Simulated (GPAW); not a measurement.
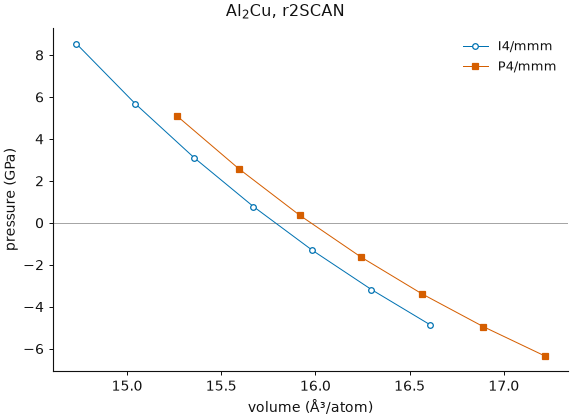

Plotted: pressure against volume, with one curve for each structure, for Al₂Cu.

How it was computed, with GPAW 26.7.0: PAW DFT in plane waves, on a grid or in atomic orbitals, no spin polarisation; energies at scaled volumes of the given cell, shape and fractions fixed, counted from the fit's minimum, third-order Birch-Murnaghan fit. Level: r2SCAN.

```
       setting                                 value
   occupations                           Fermi–Dirac
smearing width                               0.05 eV
    potentials  GPAW PAW data sets (gpaw data 1.2.1)
   wave cutoff                                600 eV
```

Settings that differ: I4/mmm: k mesh 8×8×8; P4/mmm: k mesh 7×7×9.

### Order the curves by fitted equilibrium volume, smallest first.

I4/mmm 15.794, P4/mmm 15.984 Å³/atom.

### Order the curves by fitted bulk modulus, smallest first.

P4/mmm 100.9, I4/mmm 106.4 GPa.

Keep in mind: the atomic fractions, and in a volume scan the shape, are frozen while scaling, which makes layered, chain and framework solids too stiff.

The computed values:

I4/mmm:
```csv
volume (Å³/atom),pressure (GPa)
14.73,8.55
15.04,5.68
15.36,3.10
15.67,0.78
15.98,-1.31
16.30,-3.18
16.61,-4.87
```

P4/mmm:
```csv
volume (Å³/atom),pressure (GPa)
15.27,5.08
15.59,2.59
15.92,0.36
16.24,-1.63
16.57,-3.39
16.89,-4.95
17.22,-6.34
```

Time and hardware: of two timed runs behind this (r2SCAN equation of state; inputs of 3 atoms), the shorter took 3.4 min of wall time and the longer 13 min, on 1 to 4 threads or MPI ranks of Arm Neoverse V1 or Arm Neoverse V2. The hosts were shared with other jobs.
